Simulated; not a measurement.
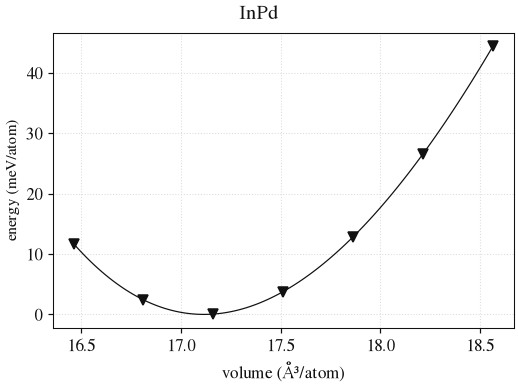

Plotted: energy against volume for InPd, space group Pm-3m (No. 221).

Starting cell:
```yaml
crystal:
  lattice:
    - [3.27188, 0.00000, 0.00000]
    - [0.00000, 3.27188, 0.00000]
    - [0.00000, 0.00000, 3.27188]
  atoms:
    - { symbol: In, position: [0.00000, 0.00000, 0.00000] }
    - { symbol: Pd, position: [0.50000, 0.50000, 0.50000] }
```

Computed with an electronic-structure code: plane-wave DFT, no spin polarisation; energies at scaled volumes of the given cell, shape and fractions fixed, counted from the fit's minimum, third-order Birch-Murnaghan fit. Level: PBEsol.

- k mesh: 8×8×8
- occupations: Fermi–Dirac
- smearing width: 0.05 eV
- potentials: built-in PAW
- wave cutoff: 420 eV
- density cutoff: 1680 eV

This calculation gives: equilibrium volume 17.12 Å³/atom and bulk modulus 138 GPa.

Now the level changes from PBEsol to PBE0. The second calculation uses k mesh 4×4×4. Predict the effect.

The equilibrium volume rises from 17.12 to 17.40 Å³/atom (+1.6 %) and the bulk modulus hardly changes (138 and 138 GPa).

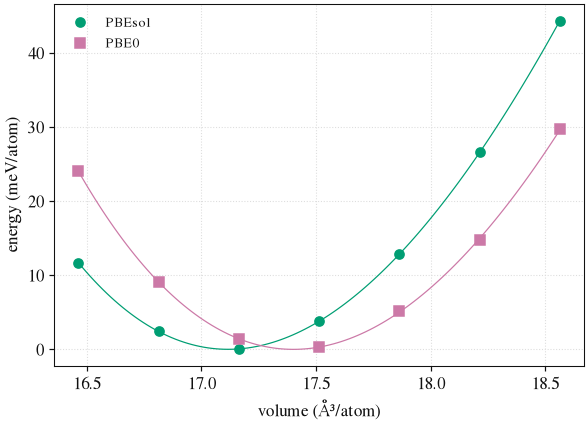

The two results together.

For PBE0, limits of the calculation: coarse k mesh.

V0 and the bulk modulus come from third-order Birch–Murnaghan fits.

Wall time of the runs with 2 atoms in the input: PBEsol single point (7 runs), 1.2 to 1.4 s each; PBEsol equation of state, 9.2 s; PBE0 single point (7 runs), 19 to 52 s each; PBE0 equation of state, 3.5 min. They ran on 2 threads of AMD EPYC (Zen 3). The times give a sense of scale, and aren't a controlled comparison. The hosts were shared, and the program was a development build.
